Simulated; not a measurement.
## What a change does: single-point calculation on HfO₂

System: HfO₂ (3 atoms in the cell).
Method of the first run: DFT r2SCAN, scalar-relativistic, plane waves, PAW, no spin polarisation.

The structure derives from an entry of the Crystallography Open Database. Text and figures count atoms from 1; the logs count them from 0 in places.

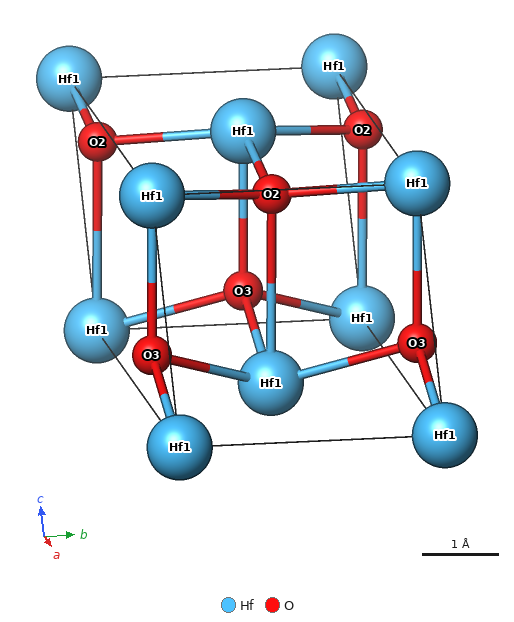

The structure (ball-and-stick view of the cell 2 times as large as that of the calculation, set on its symmetry axes, seen slightly off an axis; atoms are numbered from 1 in the order of the input). An atom can appear more than once, as a periodic image.

Input, the first run:
```yaml
crystal:
  lattice:
    - [0.0, 2.5291609878, 2.5291609878]
    - [2.5291609878, 0.0, 2.5291609878]
    - [2.5291609878, 2.5291609878, 0.0]
  atoms:
    - { symbol: Hf, position: [0.0, 0.0, 0.0] }
    - { symbol: O, position: [0.3093082057, 0.3093082057, 0.1068173255] }
    - { symbol: O, position: [0.75, 0.75, 0.75] }
basis:
  ecutwfc: 500
kpoints:
  mp_grid: { grid: [8, 8, 8] }
hamiltonian:
  xc: r2scan
scf:
  occupations: { method: gaussian, width: 0.05 }
output:
  forces: true
  stress: true
  eigenvalues: true
```

Command:
```bash
dft run input.yaml --threads 2 --pin off --max-ram 5120MiB --backend cpu --events-out ev --progress --plain --runs-dir out
```

Hardware: 2 threads of Oxide Virtual Turin-like (Zen 5), 32 GiB of memory available, shared host.

Output, shortened to warnings, some set-up lines, iterations and results (the first run):
```
Basis set: ecut = 500 eV, 869 PW (Γ), exchange–correlation on 108×108×108 points (64 copies of the dense FFT grid, shifted against one another)
Symmetry: 2 space group operations
k-points: 150 of 512 (time reversal used)
Initial density: superposition of atomic densities (neutral atoms: chi_scale 0, normalization atom), corrected by the library's trained network
[...]
SCF iter   1: F=—  HF=-16875.344141 eV  |F-HF|=—  |Δ(HF+E_count)|=         —  Δρ=1.16e-2  dr2=3.83e-2  dr2_τ=2.33e-1  ethr=1.77e-3  ⟨swp⟩=4.8  Hψ=12758  notcnv=0
SCF iter   2: F=—  HF=-16875.415277 eV  |F-HF|=—  |Δ(HF+E_count)|=   7.11e-2  Δρ=6.08e-3  dr2=3.55e-3  dr2_τ=2.38e-3  ethr=1.01e-4  ⟨swp⟩=2.1  Hψ=8109  notcnv=0
SCF iter   3: F=—  HF=-16875.415208 eV  |F-HF|=—  |Δ(HF+E_count)|=   6.86e-5  Δρ=2.62e-3  dr2=9.41e-4  dr2_τ=1.51e-4  ethr=9.35e-6  ⟨swp⟩=2.0  Hψ=5699  notcnv=0
SCF iter   4: F=—  HF=-16875.415565 eV  |F-HF|=—  |Δ(HF+E_count)|=   3.57e-4  Δρ=1.75e-3  dr2=7.54e-4  dr2_τ=1.06e-4  ethr=2.48e-6  ⟨swp⟩=2.0  Hψ=5974  notcnv=0
SCF iter   5: F=—  HF=-16875.415352 eV  |F-HF|=—  |Δ(HF+E_count)|=   2.13e-4  Δρ=2.97e-4  dr2=2.70e-5  dr2_τ=1.95e-6  ethr=1.99e-6  ⟨swp⟩=2.9  Hψ=5751  notcnv=0
SCF iter   6: F=—  HF=-16875.415350 eV  |F-HF|=—  |Δ(HF+E_count)|=   1.68e-6  Δρ=1.83e-4  dr2=9.35e-6  dr2_τ=1.39e-6  ethr=7.11e-8  ⟨swp⟩=2.0  Hψ=5751  notcnv=0
SCF iter   7: F=—  HF=-16875.415348 eV  |F-HF|=—  |Δ(HF+E_count)|=   2.13e-6  Δρ=6.46e-5  dr2=1.13e-6  dr2_τ=8.67e-8  ethr=2.46e-8  ⟨swp⟩=2.2  Hψ=4698  notcnv=0
SCF iter   8: F=-16875.415348 eV  HF=-16875.415348 eV  |F-HF|=4.84e-8  |Δ(HF+E_count)|=   4.07e-8  Δρ=1.28e-5  dr2=5.57e-8  dr2_τ=7.82e-9  ethr=2.63e-10  ⟨swp⟩=3.5  Hψ=15550  …
SCF 1 converged in 8 iterations: F = -16875.415348 eV  dr2 = 5.57e-8
SCF converged after 8 iterations
Free energy (F): -16875.415348 eV
Harris-Foulkes:  -16875.415348 eV  (|F-HF|=4.84e-8)
Internal energy: -16875.415348 eV  (E = F + TS)
E sigma→0 (E₀):  -16875.415348 eV
Fermi energy:    18.038882 eV
--- Per-component energies (eV) ---
  E_band       = 34.209567
  E_kinetic    = 777.926259
  E_local      = -5760.899540  (includes V_loc(G=0)·N_el)
  E_nonlocal   = -1151.969016
  E_hartree    = 2649.191744
  E_xc         = -431.710562
  E_vxc        = -506.258535  (∫ρ·V_xc dr)
  E_paw        = -7271.850993  (= ΣΔE_a)
  E_vpaw       = 1349.429715  (= ΣTr[D̂ρ^β])
  E_aug_tail   = 0.001996  (compensation charges beyond the density's cutoff)
  E_vtau       = 27.601217  (kinetic-family band-sum trace: ∫τ·v_τ [+ j·A + Jᵃ·Aᵃ] dr)
  E_ewald      = -5686.362875
  E_core_change = 0.257640  (= ΣΔE_core)
  E_smearing   = -0.000000  (= −TS)
  E_closure    = 0.000000  (closes the sum)
  Σ components = -16875.415348   (vs F -16875.415348, Δ=0.00e0)
--- Forces (eV/Å), atoms counted from 1 ---
  atom   1  Hf     0.32968175     0.32968175     0.33217165
  atom   2  O      1.15785889     1.15785889    -2.83419160
  atom   3  O     -1.48756408    -1.48756408     2.50207465
  max |Σ_I F_I| component: 5.47e-5 eV/Å
--- Stress (GPa, compression-positive) ---
        8.633985     -10.733568       6.978057
      -10.733568       8.633985       6.978057
        6.978058       6.978058      12.521941
  P = ⅓ Tr σ = 9.9300 GPa (99.300 kbar)
```

The second run used a changed input.

The two runs side by side:

| quantity | the first run | the second run |
| --- | --- | --- |
| outcome | converged | converged |
| free energy per atom (eV) | −5625.1384 | −5625.2892 |
| gap on the mesh (eV) | 4.07 | 4.34 |
| pressure (GPa) | 9.93 | 4.82 |
| largest force (eV/Å) | 3.273 | 3.379 |
| SCF iterations | 8 | 8 |
| irreducible k-points | 150 | 150 |
| plane waves at Γ | 869 | 869 |
| wall time (shared host) | 13 s | 9.3 s |

Which change of the input explains these differences?

The change (lines with − go, lines with + come):
```diff
-    - { symbol: O, position: [0.3093082057, 0.3093082057, 0.1068173255] }
+    - { symbol: O, position: [0.2203458972, 0.2203458972, 0.2377168684] }
```

With the same functional and potentials, the second run lies 150.8 meV per atom lower. The gap on the mesh goes from 4.07 to 4.34 eV. The pressure goes from 9.93 to 4.82 GPa. The largest force goes from 3.273 to 3.379 eV/Å. The number of SCF iterations is the same.

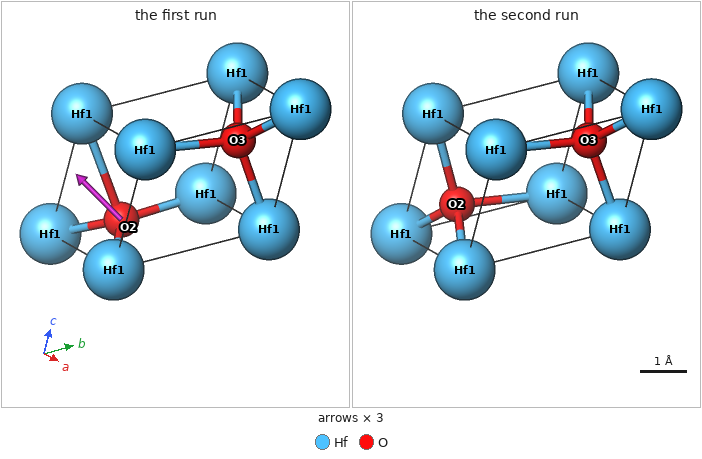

The two input geometries at one scale (ball-and-stick view of the cell of the calculation, seen slightly off an axis). The pink arrows on the first give the shifts of the atoms relative to the cell, magnified 3 times. The atom that moves furthest is O2 (0.47 Å). Hf stays in place. The cell doesn't change. Among the contacts that change: Hf1–O2 2.609 → 2.236 Å.

Output, shortened to warnings, some set-up lines, iterations and results (the second run):
```
Basis set: ecut = 500 eV, 869 PW (Γ), exchange–correlation on 108×108×108 points (64 copies of the dense FFT grid, shifted against one another)
Symmetry: 2 space group operations
k-points: 150 of 512 (time reversal used)
Initial density: superposition of atomic densities (neutral atoms: chi_scale 0, normalization atom), corrected by the library's trained network
[...]
SCF iter   1: F=—  HF=-16875.803792 eV  |F-HF|=—  |Δ(HF+E_count)|=         —  Δρ=1.18e-2  dr2=4.13e-2  dr2_τ=2.33e-1  ethr=1.77e-3  ⟨swp⟩=4.9  Hψ=12935  notcnv=0
SCF iter   2: F=—  HF=-16875.867694 eV  |F-HF|=—  |Δ(HF+E_count)|=   6.39e-2  Δρ=6.21e-3  dr2=3.74e-3  dr2_τ=2.53e-3  ethr=1.09e-4  ⟨swp⟩=2.1  Hψ=8112  notcnv=0
SCF iter   3: F=—  HF=-16875.867626 eV  |F-HF|=—  |Δ(HF+E_count)|=   6.76e-5  Δρ=2.55e-3  dr2=9.32e-4  dr2_τ=1.42e-4  ethr=9.85e-6  ⟨swp⟩=2.0  Hψ=5700  notcnv=0
SCF iter   4: F=—  HF=-16875.867893 eV  |F-HF|=—  |Δ(HF+E_count)|=   2.67e-4  Δρ=1.48e-3  dr2=4.87e-4  dr2_τ=7.83e-5  ethr=2.45e-6  ⟨swp⟩=2.0  Hψ=6096  notcnv=0
SCF iter   5: F=—  HF=-16875.867737 eV  |F-HF|=—  |Δ(HF+E_count)|=   1.56e-4  Δρ=2.78e-4  dr2=2.23e-5  dr2_τ=1.76e-6  ethr=1.28e-6  ⟨swp⟩=2.0  Hψ=5404  notcnv=0
SCF iter   6: F=—  HF=-16875.867733 eV  |F-HF|=—  |Δ(HF+E_count)|=   3.76e-6  Δρ=1.48e-4  dr2=6.18e-6  dr2_τ=8.58e-7  ethr=5.86e-8  ⟨swp⟩=2.0  Hψ=5760  notcnv=0
SCF iter   7: F=—  HF=-16875.867732 eV  |F-HF|=—  |Δ(HF+E_count)|=   1.26e-6  Δρ=5.55e-5  dr2=8.26e-7  dr2_τ=6.83e-8  ethr=1.63e-8  ⟨swp⟩=2.0  Hψ=4226  notcnv=0
SCF iter   8: F=-16875.867732 eV  HF=-16875.867732 eV  |F-HF|=5.51e-8  |Δ(HF+E_count)|=   4.13e-8  Δρ=1.44e-5  dr2=6.76e-8  dr2_τ=8.17e-9  ethr=2.63e-10  ⟨swp⟩=3.4  Hψ=15514  …
SCF 1 converged in 8 iterations: F = -16875.867732 eV  dr2 = 6.76e-8
SCF converged after 8 iterations
Free energy (F): -16875.867732 eV
Harris-Foulkes:  -16875.867732 eV  (|F-HF|=5.51e-8)
Internal energy: -16875.867732 eV  (E = F + TS)
E sigma→0 (E₀):  -16875.867732 eV
Fermi energy:    18.025881 eV
--- Per-component energies (eV) ---
  E_band       = 31.755119
  E_kinetic    = 776.362273
  E_local      = -5739.511838  (includes V_loc(G=0)·N_el)
  E_nonlocal   = -1152.239067
  E_hartree    = 2637.603156
  E_xc         = -431.398814
  E_vxc        = -505.777108  (∫ρ·V_xc dr)
  E_paw        = -7271.507689  (= ΣΔE_a)
  E_vpaw       = 1350.146333  (= ΣTr[D̂ρ^β])
  E_aug_tail   = 0.001995  (compensation charges beyond the density's cutoff)
  E_vtau       = 27.571063  (kinetic-family band-sum trace: ∫τ·v_τ [+ j·A + Jᵃ·Aᵃ] dr)
  E_ewald      = -5695.435388
  E_core_change = 0.257640  (= ΣΔE_core)
  E_smearing   = -0.000000  (= −TS)
  E_closure    = 0.000000  (closes the sum)
  Σ components = -16875.867732   (vs F -16875.867732, Δ=0.00e0)
--- Forces (eV/Å), atoms counted from 1 ---
  atom   1  Hf    -0.78889962    -0.78889962    -0.79586577
  atom   2  O      1.80949014     1.80949014     2.20622469
  atom   3  O     -1.02064600    -1.02064600    -1.41041838
  max |Σ_I F_I| component: 5.95e-5 eV/Å
--- Stress (GPa, compression-positive) ---
        4.460880       6.854117       5.360092
        6.854117       4.460880       5.360092
        5.360094       5.360094       5.532633
  P = ⅓ Tr σ = 4.8181 GPa (48.181 kbar)
```

For both runs: Spin–orbit coupling is left out, which matters for Hf. For the first run: The cell is under a pressure of 9.9 GPa at this level, so it is not at its volume of zero pressure.
